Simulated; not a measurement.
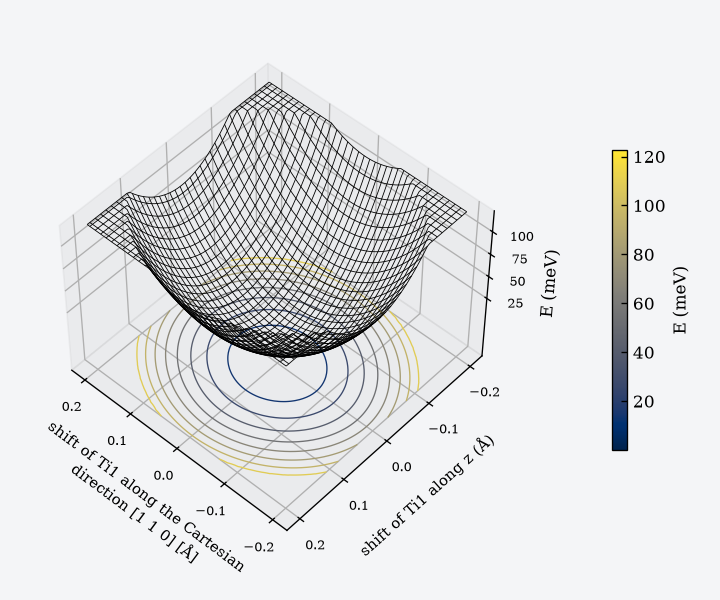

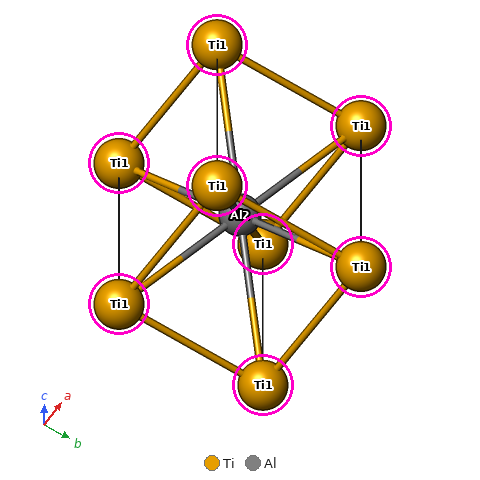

Energy landscape of TiAl (P4/mmm, No. 123; 2 atoms in the cell). 
- Atom Ti1 is moved over a plane while all other atoms and the cell stay fixed (its periodic images move with it) (x along [1 0 0], y along [0 1 0], z along [0 0 1] of the conventional cell).
- The first coordinate is: shift of Ti1 along the Cartesian direction [1 1 0]; the second: shift of Ti1 along z.
- The grid has 5 × 5 points; 9 points were computed and 16 follow by symmetry.
- Points are written as (first, second).
- All energies are given in meV per cell relative to the lowest grid point.
- The reference cell is the one listed in the database, not relaxed at this level.
- The calculation used an electronic-structure code, DFT PBEsol, scalar-relativistic, plane waves, PAW. Settings: cutoff 420 eV, k-mesh 16×16×12 in the order of the run's cell vectors, gaussian smearing 0.15 eV, no spin polarisation.

The picture shows a relief with its contours projected below, the highest walls cut off. Between grid points the surface is interpolated. The second picture is the structure at the lowest point

**Where are the wells?**

The lowest grid point is at (0.0 Å, 0.0 Å). No other kind of well shows on this grid. The highest grid point, (−0.2 Å, −0.2 Å), lies 206 meV above the lowest. Near the minimum the curvatures are about 4.3 and 5.4 eV/Å² along the soft and the stiff direction.

Grid values (meV):

| second ↓, first → | −0.2 | −0.1 | 0.0 | 0.1 | 0.2 |
| --- | --- | --- | --- | --- | --- |
| 0.2 | 206 | 135 | 111 | 135 | 206 |
| 0.1 | 116 | 49 | 27 | 49 | 116 |
| 0.0 | 86 | 21 | 0 | 21 | 86 |
| −0.1 | 116 | 49 | 27 | 49 | 116 |
| −0.2 | 206 | 135 | 111 | 135 | 206 |
